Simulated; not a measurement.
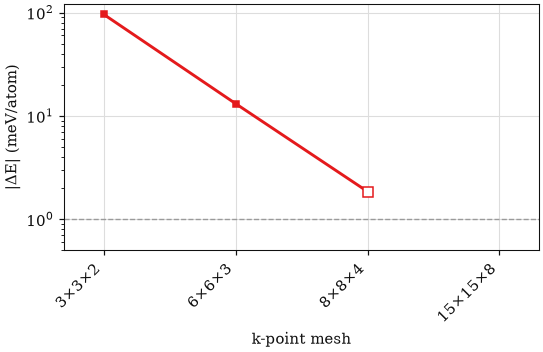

Convergence test: the k-point mesh is varied and all else is held.
System: Ca (Cmcm, 2 atoms in the cell).
Method: DFT, PBEsol, PAW with the program's default frozen-core files, scalar-relativistic; cutoff 420 eV, Fermi–Dirac smearing of 0.05 eV.
ΔE is the free energy less its value at the densest setting, 15×15×8.
Dashed lines or grey bands mark the tolerance: 1 meV/atom.
On logarithmic panels, open markers lie below the reference value and filled ones above.

What is enough for the free energy to 1 meV/atom?

Answer. The free energy at the last setting but one, 8×8×4, is still more than 1 meV/atom from the densest setting's value, so the scan doesn't show it converged. It is off by 96 meV/atom at 3×3×2, 13 meV/atom at 6×6×3 and 1.9 meV/atom at 8×8×4 (on both sides of it).

Time and hardware: 4 timed runs behind this (inputs of 2 atoms) took 1.6 to 14 s of wall time each, on one thread (processor not recorded). The program was a development build.
